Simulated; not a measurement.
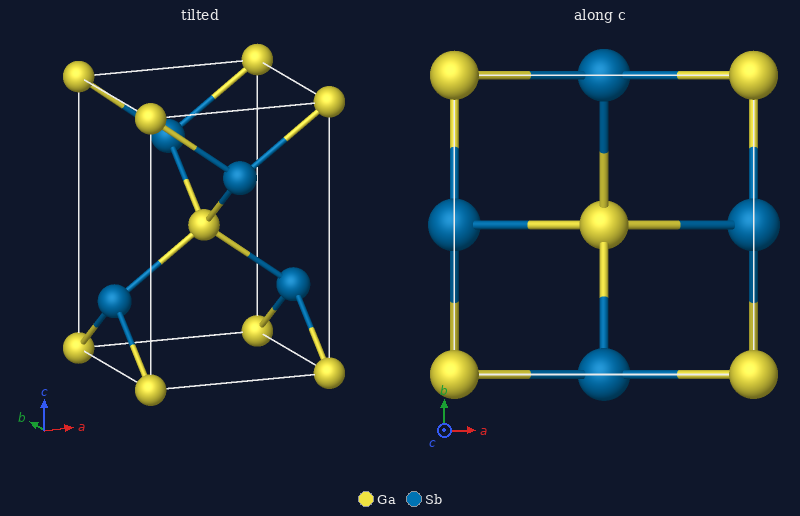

We look at a ball-and-stick model of the crystal slightly off an axis and along the c axis. The edges of the conventional unit cell are marked.

Cell parameters: a = 4.336 Å, b = 4.336 Å, c = 6.286 Å, α = 90.00°, β = 90.00°, γ = 90.00°.

Question: Work out the formula from the picture.

Answer: GaSb. The cell holds 2 Ga, 2 Sb, counting shared atoms by their share.

Question: Which of the Bravais lattices applies?

Answer: Body-centred tetragonal.

Question: Name the space group.

Answer: I-4m2 (No. 119), with Ga on 2a and Sb on 2c.

Question: What does the coordination shell of Ga look like?

Answer: Four Sb in a tetrahedral arrangement at about 2.7 Å.

Question: How do the bonded atoms link up through the crystal?

Answer: The bonds build a three-dimensional framework.

Its origin is a structure as deposited in the Crystallography Open Database. The cell was then strained or its atoms displaced on purpose. A calculation with the program used it as input.

The r2SCAN single point behind this (2 atoms in its input) took 11 s of wall time on one thread of Intel Xeon 6975P-C (Granite Rapids), with a peak memory of 0.65 GiB. The host was shared, so the time is rough. The program was a development build.
